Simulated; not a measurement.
Structure data:

```
CELL_PARAMETERS angstrom
5.02630 0.00000 0.00000
0.00000 5.02630 0.00000
0.00000 0.00000 7.37173
ATOMIC_POSITIONS crystal
Si 0.00000 0.00000 0.00000
Si 0.00000 0.50000 0.25000
O 0.09248 0.25000 0.12500
O 0.25000 0.59248 0.37500
O 0.75000 0.40752 0.37500
O 0.90752 0.75000 0.12500
Si 0.50000 0.50000 0.50000
Si 0.50000 0.00000 0.75000
O 0.59248 0.75000 0.62500
O 0.75000 0.09248 0.87500
O 0.25000 0.90752 0.87500
O 0.40752 0.25000 0.62500
```

> Give a crystallographic description of this input.

The formula is SiO₂. It belongs to space group I-42d (No. 122) and has a body-centred tetragonal lattice. In the cell are 4 Si, 8 O, which makes 4 formula units. The polyhedra are SiO4 tetrahedra; they share corners. Si is coordinated by four O in a tetrahedral arrangement at 1.63 Å. The coordination shell of O holds two Si in a bent arrangement at 1.63 Å. The bonds build a three-dimensional framework.

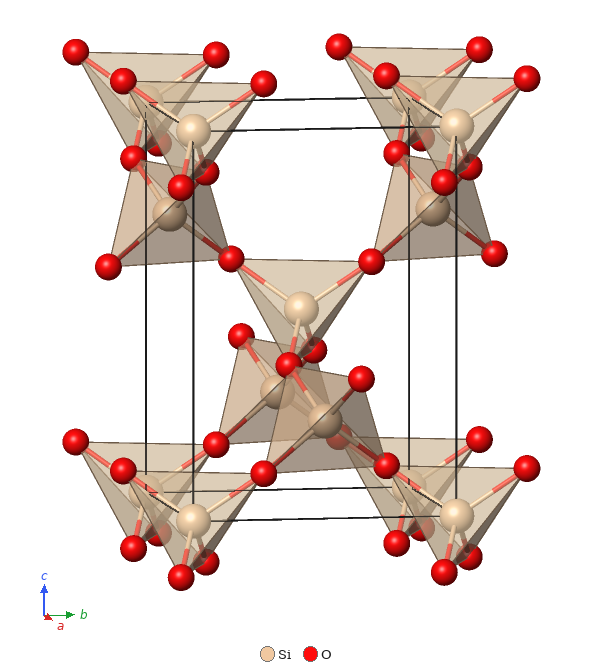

The crystal in a polyhedral representation, seen slightly off an axis. One conventional unit cell is framed, with atoms on its boundary repeated. Some neighbours outside the box are added.

Source of the structure: a structure listed in the Materials Project. This is the structure after a relaxation with the program, DFT PBE, scalar-relativistic, plane waves, PAW.

The PBE cell relaxation behind this (6 atoms in its input) took 6.1 s of wall time on 8 threads of Arm Neoverse V2, with a peak memory of 0.44 GiB. Launch command: `dft run input.yaml --threads 8 --pin off --max-ram 16384MiB --backend cpu --events-out ev --progress --plain --runs-dir out`. The host was shared, so the time is rough. The program was a development build.
